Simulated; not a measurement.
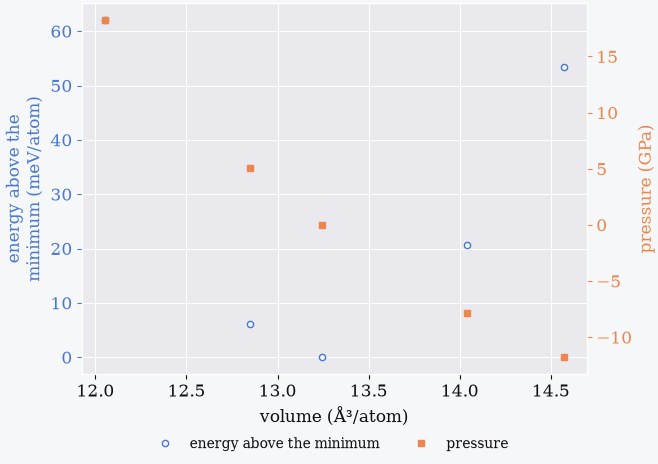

The picture above shows the energy above the minimum and pressure against volume for ZrCu₅, space group F-43m (No. 216).

Structure:
```yaml
crystal:
  lattice:
    - [0.00000, 3.41239, 3.41239]
    - [3.41239, 0.00000, 3.41239]
    - [3.41239, 3.41239, 0.00000]
  atoms:
    - { symbol: Zr, position: [0.00000, 0.00000, 0.00000] }
    - { symbol: Cu, position: [0.75000, 0.75000, 0.75000] }
    - { symbol: Cu, position: [0.37585, 0.87245, 0.37585] }
    - { symbol: Cu, position: [0.37585, 0.37585, 0.87245] }
    - { symbol: Cu, position: [0.37585, 0.37585, 0.37585] }
    - { symbol: Cu, position: [0.87245, 0.37585, 0.37585] }
```

Calculation: third-order Birch-Murnaghan fit to density functional energies at scaled volumes of the given relaxed cell, shape and atoms relaxed at each volume (as far as symmetry leaves them free); energies count from the fitted minimum; plane waves with PAW datasets, Γ-centred k mesh. Level: r2SCAN, no spin polarisation.

- wave cutoff: 500 eV
- k mesh: 10×10×10
- occupations: Gaussian
- smearing width: 0.1 eV

The points at volume 12.450 Å³/atom and 13.642 Å³/atom are left out of the plot. What values does the calculation give there?

```
volume (Å³/atom)  energy above the minimum (meV/atom)  pressure (GPa)
          12.450                                 25.9           11.08
          13.642                                  5.5           -4.29
```

Keep in mind: no spin polarisation, a magnetic state may lie lower.

Wall times with 6 atoms in the input, where recorded: r2SCAN relaxation (6 runs), 1.7 to 2.2 min each; r2SCAN cell relaxation, 4.8 min. They ran on one thread of Arm Neoverse V2 or Intel Xeon Platinum 8259CL (Skylake/Cascade Lake). Launch command: `dft run input.yaml --threads 1 --pin off --max-ram 2560MiB --backend cpu --events-out ev --progress --plain --runs-dir out`. This isn't a like-for-like benchmark. The hosts were shared, and the program was a development build.
